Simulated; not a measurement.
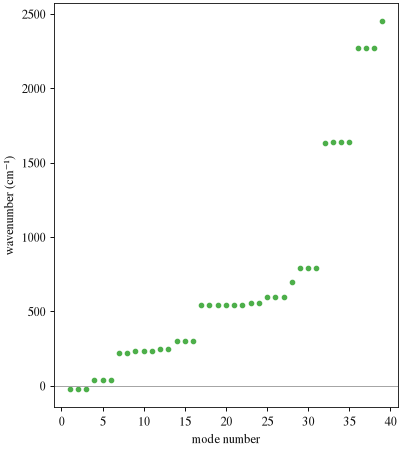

Calculation: harmonic phonon frequencies at the zone centre with atoms at rest in the given cell, without the long-range term of polar modes, the three translations left out, imaginary frequencies are negative; plane waves with PAW datasets, Γ-centred k mesh. Level: LDA, no spin polarisation.

- wave cutoff: 420 eV
- k mesh: 4×4×4
- occupations: fixed
- pressure: 0 GPa
- phonon method: linear response

The given structure:
```cif
data_structure
_symmetry_space_group_name_H-M 'P 1'
_symmetry_Int_Tables_number 1
_cell_length_a 6.6305
_cell_length_b 6.6305
_cell_length_c 6.6305
_cell_angle_alpha 90.000
_cell_angle_beta 90.000
_cell_angle_gamma 90.000
_cell_volume 291.50
loop_
_atom_site_label
_atom_site_type_symbol
_atom_site_fract_x
_atom_site_fract_y
_atom_site_fract_z
_atom_site_occupancy
Si1 Si 0.00000 0.00000 0.00000 1
Si2 Si 0.50000 0.50000 0.50000 1
C1 C 0.75000 0.75000 0.75000 1
C2 C 0.75000 0.25000 0.25000 1
C3 C 0.25000 0.25000 0.75000 1
C4 C 0.25000 0.75000 0.25000 1
N1 N 0.85457 0.85457 0.85457 1
N2 N 0.64543 0.35457 0.35457 1
N3 N 0.14543 0.14543 0.85457 1
N4 N 0.35457 0.64543 0.35457 1
N5 N 0.85457 0.14543 0.14543 1
N6 N 0.64543 0.64543 0.64543 1
N7 N 0.14543 0.85457 0.14543 1
N8 N 0.35457 0.35457 0.64543 1
```

Zone-centre optical phonon frequencies (the three acoustic modes are left out) for SiC₂N₄, space group Pn-3m (No. 224). Imaginary frequencies are drawn as negative.

Three modes are imaginary, the softest at 22.6i cm⁻¹, so the structure is dynamically unstable. The highest mode lies at 2449.4 cm⁻¹ (without the field of polar modes).

The LDA phonon run behind this needed 2.2 min on 4 threads of Intel Xeon at 2.5 GHz (Skylake/Cascade Lake), with a peak memory of 1.6 GiB. Command: `dft run input.yaml --threads 4 --pin off --max-ram 12288MiB --backend cpu --events-out ev --progress --plain --runs-dir out`. The host was shared with other jobs. The program was a development build.
